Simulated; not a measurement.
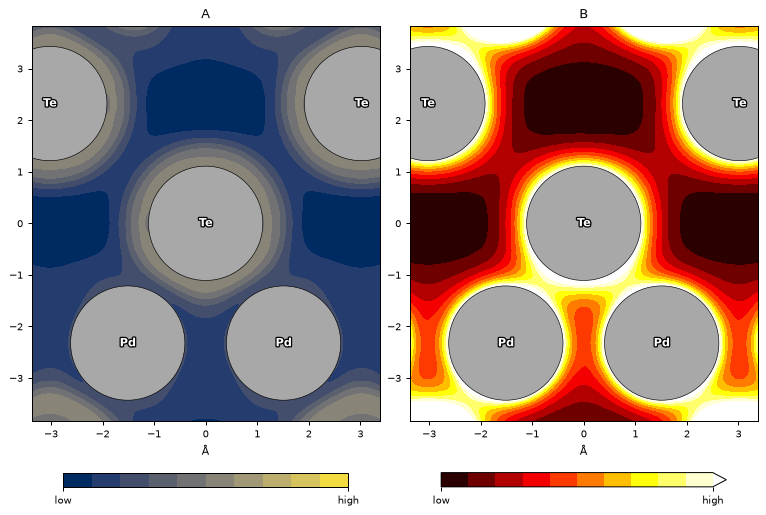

TePd: 2 fields on the (110) plane of the conventional cell, with unlabelled colour scales. Grey discs cover the atomic cores.

Space group P6₃/mmc.

Computed with an electronic-structure code, DFT PBEsol, scalar-relativistic, plane waves, PAW.

Question: The panels show electron localisation function and valence pseudo-density in some order. Assign them.

Answer: Panel A: electron localisation function. Panel B: valence pseudo-density. From the grid: Te–Pd (2.77 Å): ρ at the midpoint is about 0.36 e/Å³; the ELF is about 0.40 at the midpoint and 0.20 at its lowest between the atoms: no shared electron pair shows on this line.

Timing: the PBEsol single point behind this (4 atoms in its input) needed 25 s on one thread of Arm Neoverse V1, with a peak memory of 0.52 GiB. The host was shared, and the program was a development build.
